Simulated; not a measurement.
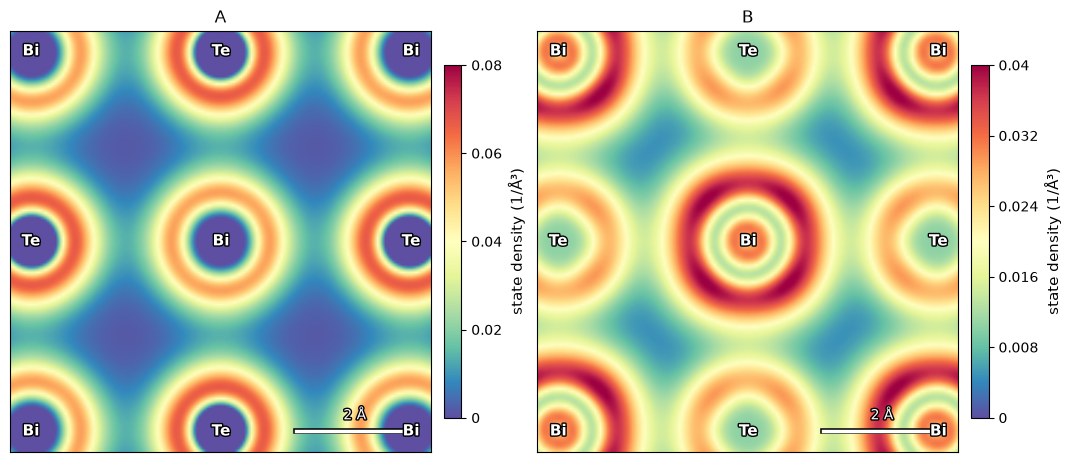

BiTe: densities of the states in two energy windows, on the (010) plane of the conventional cell.

Space group Fm-3m. Spin-orbit coupling, left out here, splits and shifts the levels of such heavy elements, by tenths of an eV up to several eV.

Theory: DFT r2SCAN, scalar-relativistic, plane waves, PAW.

The plotted fields are those of the smooth pseudo-waves, so they aren't physical inside the PAW spheres.

Question: Match the panels to the energy ranges (zero at the Fermi level): −14.2 to −8.3 eV and 0.0 to +1.2 eV.

Answer: Panel A: −14.2 to −8.3 eV, a separate group of bands, mainly Bi 6s (45 %) and Te 5s (45 %).
Panel B: 0.0 to +1.2 eV, the empty states just over the Fermi level, mainly Bi 6p (70 %) and Te 5p (25 %).
The characters are Löwdin shares on a minimal set of atomic orbitals.

Cost of the run: 13 s on 1 thread of Arm Neoverse N1 (shared host), peak memory 0.55 GiB.
